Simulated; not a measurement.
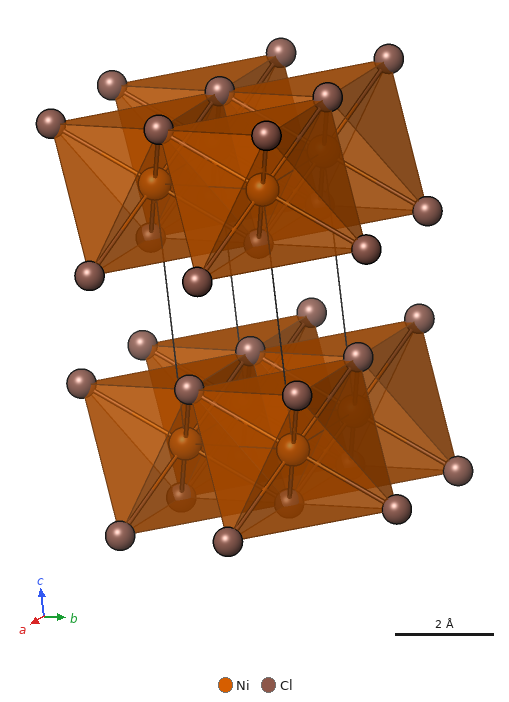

**Figure 1.** The structure (polyhedral view of the reduced cell, seen slightly off an axis; polyhedra are completed across the faces of the cell).

## Single-point calculation of NiCl2 (part 1 of 3)

- system: NiCl2 (C2/m, 3 atoms in the cell)
- method: DFT PBE+U, spin-orbit coupling, plane waves, PAW, Ueff = 7 eV on Ni atom 1 d

The structure derives from an entry of the Crystallography Open Database. It belongs to a series of runs on one base structure; here: random orbitals: harmonics, high filling. Figures and captions count atoms from 1; the log counts them from 0 in places.

### What the program printed
```
Warning: output.stress: scf.convergence.dr2_threshold = 1e-7 eV (the SCF's general default) is looser than the 3e-10 eV advised for a printed stress (1e-10 eV for each atom of the cell: 3). What an SCF threshold leaves in a stress goes as its square root, and in the free energy as the threshold itself, and one threshold admits the most on a small cell: of the crystals measured, under no hybrid functional and no lock of the moments, on runs that ended without the residual-converged pass, on stresses that held no estimate of that error, the worst erred by over 100 MPa in a component at 1e-7 eV an atom and by under 5 at 1e-10. Set scf.convergence.dr2_threshold to 3e-10 eV or tighter. The threshold is an SCF's pass mark: one that does not reach it within its budget of iterations ends unconverged, or closes short of it on a stop that the run arms, and scf.convergence.dr2_threshold's page says what that costs each kind of run
Ni: projections on atomic orbitals take those of the free atom [Ne] 3s2 3p6 3d8 4s2, of charge +0.00 (hamiltonian.pseudopotentials.projection_atoms); the dataset's partial waves leave at most 2.0e-9 of an orbital's norm unspanned inside its sphere
Cl: projections on atomic orbitals take those of the free atom [Ne] 3s2 3p5, of charge +0.00 (hamiltonian.pseudopotentials.projection_atoms); the dataset's partial waves leave at most 1.4e-11 of an orbital's norm unspanned inside its sphere
Engine: dft, aarch64-unknown-linux-gnu
Pseudopotentials: kind: paw_fr
Pseudopotential: Ni, paw_fr, valence charge 18, recommended cutoff 420 eV (normal), Ni.paw#standard-fr
Pseudopotential: Cl, paw_fr, valence charge 7, recommended cutoff 420 eV (normal), Cl.paw#standard-fr
Functional definition: PBE
  parameter kappa = 0.804
  parameter beta = 0.06672455060314922
  exchange = pbe_x(kappa = kappa, mu = beta*pi^2/3)
  correlation = pbe_c(beta = beta)
Crystal: 3 atoms, lattice volume = 62.292 Å³
Basis set: ecut = 420 eV, 1219 PW (Γ), exchange–correlation on 48×48×90 points (8 copies of the dense FFT grid, shifted against one another)
Bands: 40, of which v1, the nominal top of the filled ones, is band 32 counted from 1 (31 counted from 0)
Symmetry: 2 space group operations
Magnetic group: BNS 2.4 (UNI 4), of the structure as read, at distance tolerance 4.0e-5 Å
k-points: 76 of 144
Projection manifold: j_resolved (fully-relativistic pseudo-atomic orbitals)
Non-local potential: Ni, projectors of the file, l = 0: 3, l = 1: 4, l = 2: 6, l = 3: 2
Non-local potential: Cl, projectors of the file, l = 0: 2, l = 1: 4, l = 2: 4
PAW form: soft (Blöchl's): semilocal exchange-correlation on the pseudo side does not see the compensation charge
PAW one-centre angular grid: Ni, 590 points (default); XC on 64 Gauss nodes
PAW one-centre angular grid: Cl, 110 points (default); XC on 64 Gauss nodes
Initial density: superposition of atomic densities (chi_scale 0.1, normalization cell, long waves kept (reshape's long-wave potential 0.27 eV rms))
Starting moments: Σ|m| = 2 μB on 1 of 3 sites
Initial wavefunctions: pseudopotential atomic-orbital guess
Functional: x = pbe(κ = 0.804, μ = 0.2195149727645171), c = pbe(β = 0.06672455060314922)
```

The run behind this (3 atoms in its input) needed 2 min of wall time on 4 threads of Arm Neoverse V1, with a peak memory of 0.89 GiB. Command: `dft run input.yaml --threads 4 --pin off --max-ram 6144MiB --backend cpu --events-out ev --progress --plain --runs-dir out`. The host was shared, and the program was a development build.
